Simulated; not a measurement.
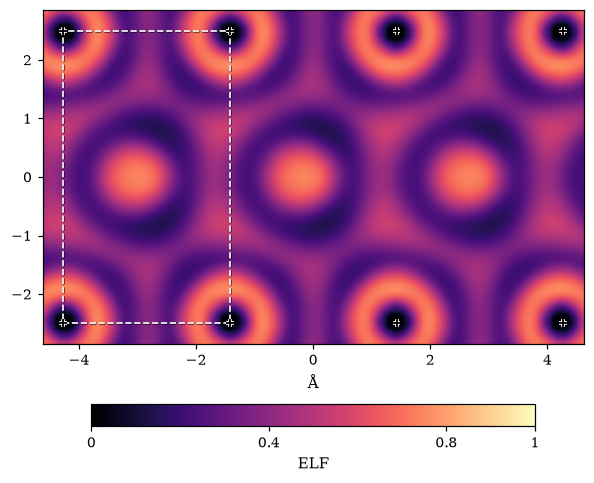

The ELF on a plane through atoms (crosses mark nuclei in the plane).

Method: Kohn-Sham DFT of a periodic cell, LDA, built-in PAW.

Candidates:
A. TePt, a = 4.35 Å, b = 4.35 Å, c = 5.77 Å, α = 90.00°, β = 90.00°, γ = 120.00°. Space group P6₃/mmc; a cell that goes back to a database of computed crystals (as listed there, or changed since), not necessarily the ambient phase; computed pressure about −13 GPa in this cell.
B. W, a = 2.85 Å, b = 4.93 Å, c = 4.99 Å, α = 90.00°, β = 90.00°, γ = 90.00°. Space group Pbcm; a cell that goes back to a database of computed crystals (as listed there, or changed since), not necessarily the ambient phase; computed pressure about −24 GPa in this cell.

Question: Which system is this?

Answer: Candidate B: W on the (010) plane of the conventional cell, which holds W. W–W (2.85 Å): the ELF is about 0.35 at the midpoint.

Run times: of two timed runs behind this (LDA single point; inputs of 4 atoms), the shorter took 3.8 s of wall time and the longer 5.7 s, on 2 threads of Arm Neoverse V1. The hosts were shared, and the program was a development build.
